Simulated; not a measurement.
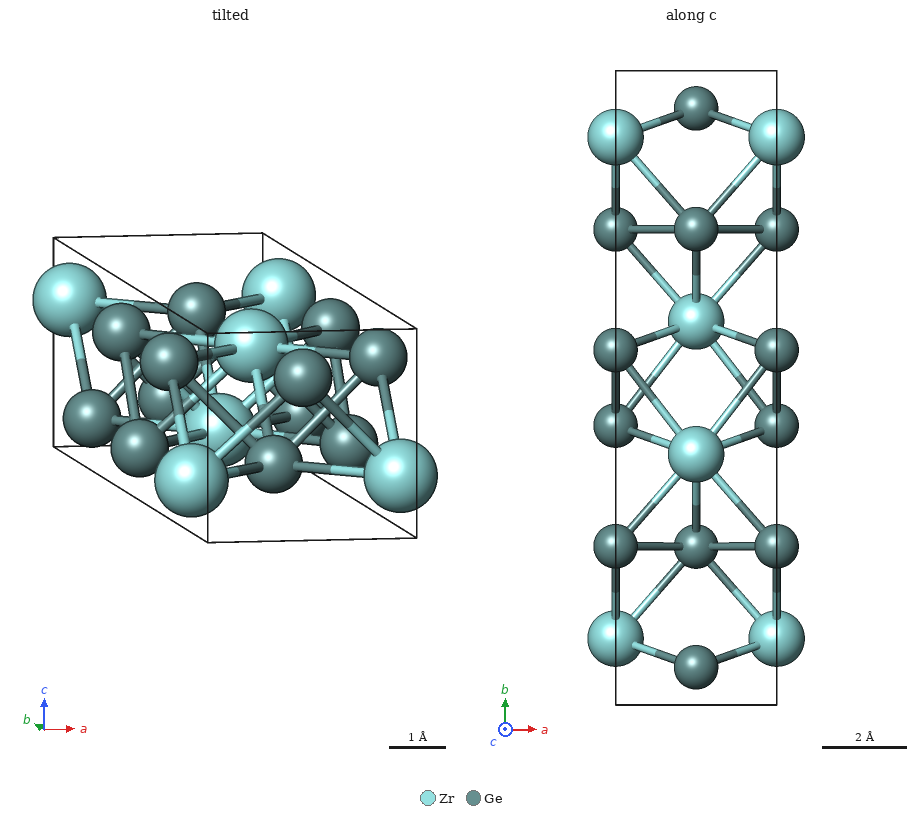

Crystal structure, ball-and-stick style, seen slightly off an axis and along the c axis. The edges of the conventional unit cell are marked. Cell: a = 3.85 Å, b = 15.15 Å, c = 3.81 Å, α = 90.00°, β = 90.00°, γ = 90.00°.

Starting structure: a structure as deposited in the Crystallography Open Database. Earlier steps of the study may have refined or changed the cell and positions. It was the input of a calculation with the program.

Notes on the structure:

Answer. The solid is ZrGe2. The atoms follow space group Cmcm (No. 63); the Bravais lattice is base-centred orthorhombic. The cell comprises 4 formula units: 4 Zr, 8 Ge. Each Zr atom is coordinated by ten Ge at about 2.8 to 3.1 Å. Ge takes two kinds of site: 4c with four Zr and four Ge (about 2.9 Å to Zr, 2.7 Å to Ge); 4c with six Zr and two Ge (about 2.8 to 3.1 Å to Zr, 2.6 Å to Ge). Some metal-metal contacts may not be counted. The bonds build a three-dimensional framework.

Run with DFT PBE, scalar-relativistic, plane waves, PAW and these settings: plane waves up to 420 eV, k-points about 0.17 Å⁻¹ apart, Gaussian smearing of 0.1 eV, no spin polarisation.

What is the band gap, if any?

Answer. No gap: in this calculation bands cross the Fermi level.

What are the atomic charges by Bader's partition?

Answer. Zr +1.34 e; Ge -0.83 to -0.51 e.

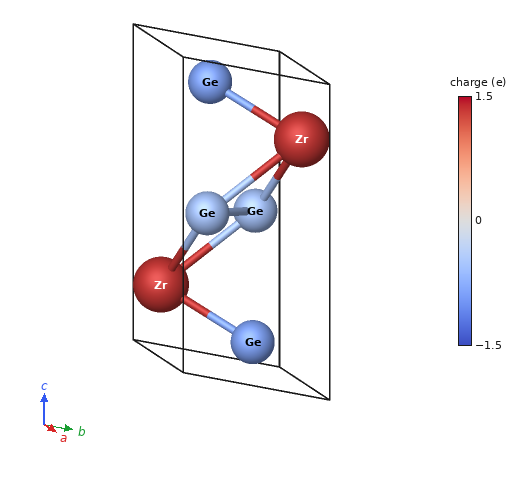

The atoms coloured by those charges. The run's cell of 6 atoms is drawn in a reduced setting, so axes and origin can differ from the first picture.

Is the structure in equilibrium?

Answer. Yes. All forces vanish to within 0.01 eV/Å. The pressure is 0.0 GPa, close to zero.

Timing: the PBE single point behind this (6 atoms in its input) took 9.6 min (wall time) on one thread of Intel Xeon at 2.5 GHz (Skylake/Cascade Lake), with a peak memory of 1.4 GiB. Launch command: `dft run input.yaml --threads 1 --pin off --max-ram 2560MiB --backend cpu --events-out ev --progress --plain --runs-dir out`. The host was shared, and the program was a development build.
